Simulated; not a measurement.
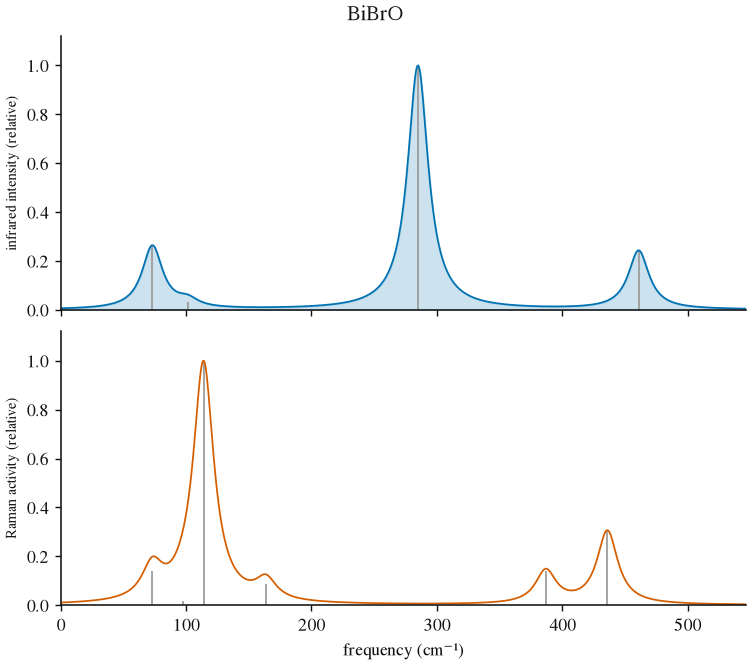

The picture above shows the infrared and Raman spectrum of the zone-centre phonons for BiBrO, space group P4/nmm (No. 129). Lines are broadened by Lorentzians of 20 cm⁻¹ full width; each panel is scaled to its strongest line. These are zero-field (TO) frequencies; inactive modes don't show.

Starting cell:
```cif
data_structure
_symmetry_space_group_name_H-M 'P 1'
_symmetry_Int_Tables_number 1
_cell_length_a 3.8829
_cell_length_b 3.8829
_cell_length_c 7.8859
_cell_angle_alpha 90.000
_cell_angle_beta 90.000
_cell_angle_gamma 90.000
_cell_volume 118.89
loop_
_atom_site_label
_atom_site_type_symbol
_atom_site_fract_x
_atom_site_fract_y
_atom_site_fract_z
_atom_site_occupancy
Bi1 Bi 0.00000 0.50000 0.15758 1
Bi2 Bi 0.50000 0.00000 0.84242 1
Br1 Br 0.00000 0.50000 0.65169 1
Br2 Br 0.50000 0.00000 0.34831 1
O1 O 0.00000 0.00000 0.00000 1
O2 O 0.50000 0.50000 0.00000 1
```

Computed with an electronic-structure code: static Raman activity and infrared intensity of zone-centre phonons of an insulator with atoms at rest in the given cell, summed over the level, zero field, imaginary frequencies are negative; plane waves with PAW datasets. Level: LDA, no spin polarisation.

| setting | value |
| --- | --- |
| wave cutoff | 420 eV |
| k mesh | 8×8×4 |
| occupations | fixed |
| pressure | 0 GPa |

### Which are the strongest infrared lines?

The strongest infrared line is at 284.9 cm⁻¹, followed by 73.1 (26 % of it) and 460.9 (24 % of it).

### Which are the strongest Raman lines?

The strongest Raman line is at 113.9 cm⁻¹, followed by 436.0 (31 % of it), 73.1 (14 % of it) and 386.9 (14 % of it).

The computed values:

```
frequency (cm⁻¹)  degeneracy  infrared ((D/Å)²/amu)  Raman (Å⁴/amu)
            73.1           2                   18.9               0
            73.1           2                      0            28.9
            97.7           2                      0            3.83
           101.3           1                   2.27               0
           113.9           1                      0             205
           163.7           1                      0            17.7
           284.9           2                   72.9               0
           386.9           1                      0            28.3
           436.0           2                      0            62.5
           460.9           1                   17.5               0
```

Cost: the LDA phonon run behind this took 13 min (wall time) on 2 threads of Arm Neoverse V1, with a peak memory of 1.8 GiB. Command: `dft run input.yaml --threads 2 --pin off --max-ram 6144MiB --backend cpu --events-out ev --progress --plain --runs-dir out`. The host was shared, and the program was a development build.
